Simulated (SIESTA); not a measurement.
**A series of single points on GdAlO3**

System: GdAlO3 (Pm-3m, 5 atoms in the cell).
Method: Kohn-Sham DFT of a periodic cell, PBEsol, PseudoDojo 0.4 standard with PseudoDojo 3+ lanthanides (4f in the core), converted to PSML, spin-polarised (SIESTA 5.4.2).

The 6 runs differ only in the geometry, by an even scaling of the cell at fixed fractional positions. The structure derives from a Materials Project entry.

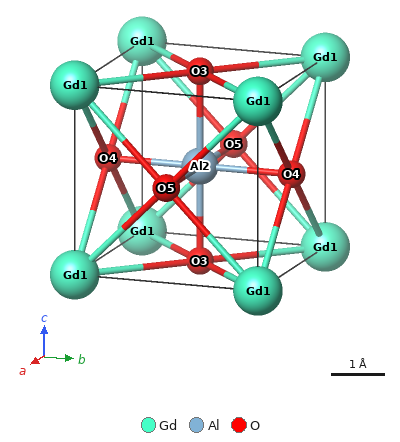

Figure 1. The structure of run 4 (ball-and-stick view of the cell of the calculation, seen slightly off an axis; atoms are numbered from 1 in the order of the input). An atom can appear more than once, as a periodic image.

### Input of run 4
```
SystemName                      GdAlO3
SystemLabel                     GdAlO3
NumberOfSpecies                 3
NumberOfAtoms                   5
%block ChemicalSpeciesLabel
  1  64 Gd
  2  13 Al
  3   8 O
%endblock ChemicalSpeciesLabel

LatticeConstant                 1.0 Ang
%block LatticeVectors
     3.7353280000     0.0000000000     0.0000000000
     0.0000000000     3.7353280000     0.0000000000
     0.0000000000     0.0000000000     3.7353280000
%endblock LatticeVectors
AtomicCoordinatesFormat         Fractional
%block AtomicCoordinatesAndAtomicSpecies
     0.0000000000     0.0000000000     0.0000000000  1  Gd
     0.5000000000     0.5000000000     0.5000000000  2  Al
     0.5000000000     0.5000000000     0.0000000000  3  O
     0.5000000000     0.0000000000     0.5000000000  3  O
     0.0000000000     0.5000000000     0.5000000000  3  O
%endblock AtomicCoordinatesAndAtomicSpecies

%block kgrid.MonkhorstPack
    7   0   0  0.0
    0   7   0  0.0
    0   0   7  0.0
%endblock kgrid.MonkhorstPack
XC.Functional                   GGA
XC.Authors                      PBEsol
PAO.BasisSize                   DZP
PAO.EnergyShift                 0.003 Ry
Mesh.Cutoff                     800 Ry
Spin                            polarized
%block DM.InitSpin
    1   7.000
    2   0.000
    3   0.000
    4   0.000
    5   0.000
%endblock DM.InitSpin
OccupationFunction              FD
ElectronicTemperature           0.05 eV
MaxSCFIterations                200
SCF.MustConverge                false
SCF.Mixer.Method                Pulay
SCF.Mixer.Weight                0.1
SCF.Mixer.History               10
SCF.DM.Tolerance                5.0e-05
SCF.H.Tolerance                 1.0e-03 eV
WriteForces                     true
Charge.Mulliken                 end
Charge.Hirshfeld                end
Charge.Voronoi                  end
SaveRho                         true
SaveElectrostaticPotential      true
%block SyntheticAtoms
  1
  6 6 5 5
  2.0 0.0 1.0 0.0
%endblock SyntheticAtoms
%block PAO.Basis
  Gd 5
  n=5 0 2
    3.707 0.000
  n=6 0 2
    9.095 0.000
  n=5 1 2
    4.440 0.000
  n=6 1 1
    9.095
  n=5 2 2
    8.463 0.000
%endblock PAO.Basis
```

Command:
```bash
siesta < GdAlO3.fdf > GdAlO3.out 2>&1
```

Run 5 has the same physical settings and fractional positions; its lattice vectors (Å) are:
```
   3.760066    0.000000    0.000000
   0.000000    3.760066    0.000000
   0.000000    0.000000    3.760066
```

### Results, with one run withheld

| run | volume per atom (Å³) | free energy per atom, from the lowest run given (meV) | pressure (GPa) | gap on the mesh (eV) |
| --- | --- | --- | --- | --- |
| 1 | 9.798 | 8.14 | 8.06 | 2.90 |
| 2 | 10.007 | 0.99 | 3.05 | 2.88 |
| 3 | 10.215 | 0.00 | −1.40 | 2.86 |
| 4 | 10.424 | 4.53 | −5.49 | 2.84 |
| 5 | 10.632 | ? | ? | ? |
| 6 | 10.841 | 28.21 | −12.42 | 2.80 |

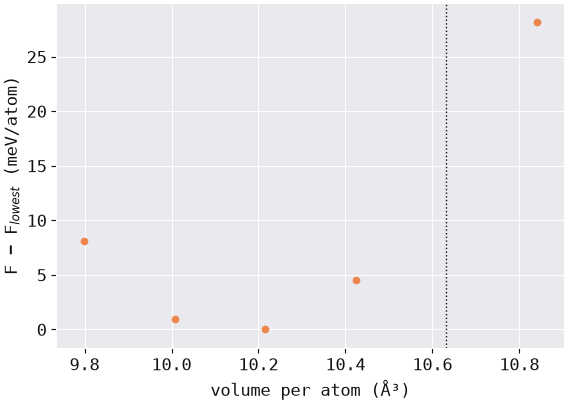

Figure 2. Free energy per atom of the runs given; the dotted line marks run 5.

Fit the runs given and predict run 5.

A cubic polynomial in V^(−2/3) (the Birch–Murnaghan form), fitted to the 5 runs given, misses them by at most 0.01 meV per atom. With x = V^(−2/3) − 0.21197 Å⁻², it reads F = 0.33669 − 933.82 x + 3.3537e+05 x² − 1.5537e+05 x³ (meV per atom). At run 5 it gives 14.07 meV per atom, and the run itself gives 14.12. The slope of the fit gives a pressure −dF/dV of −9.14 GPa there, and the run prints −9.16 GPa. The fit has its minimum at 10.147 Å³ per atom, where V d²F/dV² gives 214 GPa: the bulk modulus at this level, since symmetry fixes the shape and the positions. The gap on the mesh goes, without turning, from 2.90 eV in run 1 to 2.80 eV in run 6; run 5 has 2.82 eV. These are gaps of this functional on this mesh, which can miss the band edges; they aren't the measured gap.

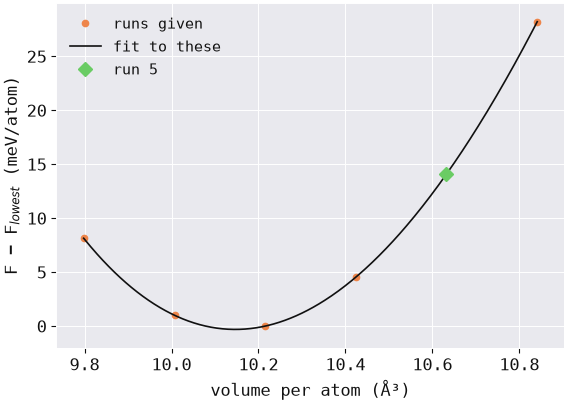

Figure 3. The fit and the withheld run.

### Some lines of the output (run 5)
```
[...]
outcell: Cell volume (Ang**3)        :     53.1602
stepf: Fermi-Dirac step function
siesta: Etot    =     -2540.481080
siesta: FreeEng =     -2540.481080
        iscf     Eharris(eV)        E_KS(eV)     FreeEng(eV)     dDmax    Ef(eV) dHmax(eV)
siesta: E_KS(eV) =            -2547.4780
siesta: E_KS - E_eggbox =     -2547.4780
siesta: Etot    =     -2547.477959
siesta: FreeEng =     -2547.477959
siesta:         Fermi =      -6.240169
siesta: Cell volume =         53.160175 Ang**3
    Orbital volume contribution        =           4.786884 eV
```

Notes on the run: xc_check: WARNING: Pseudopotential generated with GGA PBE functional. Points of doubt noted for this run: mulliken charges of long orbitals; trivalent lanthanide file without f moment. With a small basis of atomic orbitals these values can differ much from converged plane-wave results.

Timing: 6 timed runs behind this (PBEsol single point; inputs of 5 atoms) took 4.9 to 6.3 min of wall time each (median 5.4 min), on one thread of Arm Neoverse V2. Launch command of the longest: `siesta GdAlO3.fdf > GdAlO3.out 2>&1`. The hosts were shared, so the times are rough.
